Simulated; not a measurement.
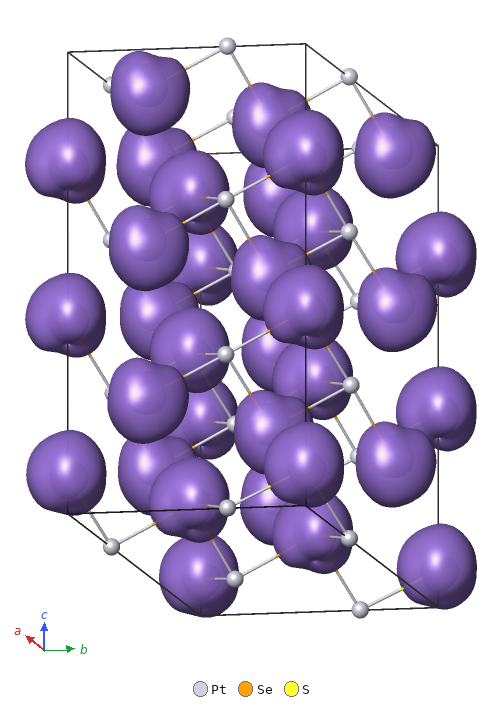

The picture shows: Pt$_{3}$Se$_{5}$S. Isosurface of the ELF at 0.65 (purple), seen at an oblique angle. Core shells and regions of very low density are left out. Sticks mark near contacts.

Space group R3; a cell that goes back to a database of computed crystals (as listed there, or changed since), not necessarily the ambient phase.

These are results of DFT PBEsol, scalar-relativistic, plane waves, PAW, not measurements.

Core electrons are frozen (PAW), and the valence fields are smoothed inside the atomic spheres.

```xyz
27
Lattice="5.5910 3.2280 0.0000 0.0000 -6.4559 0.0000 0.0000 0.0000 -14.5963" Properties=species:S:1:pos:R:3 pbc="T T T"
Pt    1.8380   -1.0570   -0.0156
Pt    5.5654   -1.0570   -4.8810
Pt    3.7017   -4.2850   -9.7466
Pt    5.5874   -1.1077   -0.0156
Pt    3.7237    2.1203   -4.8810
Pt    1.8600   -1.1077   -9.7466
Pt    3.7566    2.1647   -0.0156
Pt    1.8929   -1.0633   -4.8810
Pt    0.0292   -4.2913   -9.7466
Se    1.8636   -3.2280   -1.2854
Se    0.0000    0.0000   -6.1509
Se    3.7273    0.0000  -11.0163
S     0.0000    0.0000   -1.1613
S     3.7273    0.0000   -6.0268
S     1.8636   -3.2280  -10.8922
Se    3.7273    0.0000   -1.2973
Se    1.8636   -3.2280   -6.1629
Se    0.0000    0.0000  -11.0283
Se    0.0224   -2.1340   -3.6018
Se    3.7498   -2.1341   -8.4672
Se    1.8861   -5.3620  -13.3327
Se    3.7317   -2.1804   -3.6018
Se    1.8680    1.0476   -8.4672
Se    0.0043   -2.1804  -13.3327
Se    1.8369   -5.3695   -3.6018
Se    5.5643    1.0865   -8.4672
Se    3.7006   -2.1416  -13.3327
```

Q: Describe the localisation domains.

A: The ELF exceeds this value in three regions wrapped around S (the valence shell of each) and 15 regions wrapped around Se (the valence shell of each), counted in one cell of 27 atoms. Any copies at cell faces, edges or corners count once.

Values along some short contacts:
Pt–S (2.41 Å): the ELF peaks at about 0.90 in the valence shell of S, 0.8 Å from its nucleus, and is about 0.45 at the midpoint. Pt–Se (2.50 Å): the ELF is about 0.50 at the midpoint.

Q: Does the calculation give a band gap?

A: It has no gap at the Fermi level in this calculation; for some compounds with open d or f shells that is a failure of the functional, or of the magnetic order tried, and not a property.

Cost: the PBEsol cell relaxation behind this (9 atoms in its input) took 62 s of wall time on 2 threads of AMD EPYC 9R45 (Zen 5), with a peak memory of 0.85 GiB. The command was `dft run input.yaml --threads 2 --pin off --max-ram 5120MiB --backend cpu --events-out ev --progress --plain --runs-dir out`. The host was shared, and the program was a development build.
